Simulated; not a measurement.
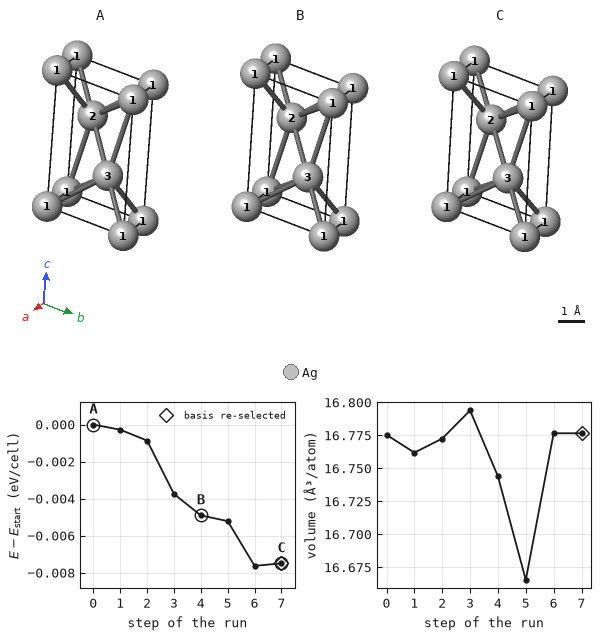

Frames of a relaxation of a crystal of Ag (set up in Im-3m), marked on the history of the run. A ball-and-stick model of the cell of the calculation, seen slightly off an axis.

Case: 3 of 3 Au sites taken by Ag, cell and atoms relaxed.

All numbers below come from DFT PBEsol, scalar-relativistic, plane waves, PAW.

Input file:
```yaml
crystal:
  lattice:
    - [3.2252856998, 0.0, 0.0]
    - [0.0, 3.2252856998, 0.0]
    - [-1.6126428499, -1.6126428499, 4.8379285498]
  atoms:
    - { symbol: Ag, position: [0.0, 0.0, 0.0] }
    - { symbol: Ag, position: [0.3333333333, 0.3333333333, 0.6666666667] }
    - { symbol: Ag, position: [0.6666666667, 0.6666666667, 0.3333333333] }
basis:
  ecutwfc: 420
kpoints:
  mp_grid: { grid: [14, 14, 14] }
hamiltonian:
  xc: pbesol
scf:
  occupations: { method: gaussian, width: 0.1 }
output:
  forces: true
  stress: true
  eigenvalues: true
relax:
  adjacent_minimum: "off"
  f_tol: 0.015
  max_steps: 60
  cell: { stress_tol: 0.15 }
```

Command:
```bash
dft run input.yaml --threads 1 --pin off --max-ram 2560MiB --backend cpu --events-out ev --progress --plain --runs-dir out
```

Q: What happens along the run?

A: Over 6 accepted moves (7 points after the start) the energy falls by 7.5 meV per cell of the calculation. All forces vanish by symmetry, so only the cell relaxes. The pressure goes from −0.05 to 0.03 GPa. At 1 point the geometry stayed and the basis and grid were re-selected for the new cell (energy shift of 0.1 meV per cell of the calculation at most each time). No atom moves by more than 0.005 Å relative to the cell. The drawn cell changes at constant volume: a = b 3.225 → 3.311 Å (+2.7 %), c 5.349 → 5.153 Å (−3.7 %), α 107.5° → 108.7°, β 107.5° → 108.7°. Among the contacts that change: Ag1–Ag2 3.225 → 3.060 Å. The space group (tolerance 0.01 Å) goes from Im-3m (No. 229) to I4/mmm (No. 139). From step 0 to 4: volume −0.2 %, energy −4.9 meV per cell of the calculation. From step 4 to 7: volume +0.2 %, energy −2.6 meV per cell of the calculation.

The PBEsol cell relaxation behind this (3 atoms in its input) needed 1.7 min of wall time on one thread of Intel Xeon Platinum 8124M (Skylake/Cascade Lake), with a peak memory of 0.64 GiB. The host was shared, and the program was a development build.
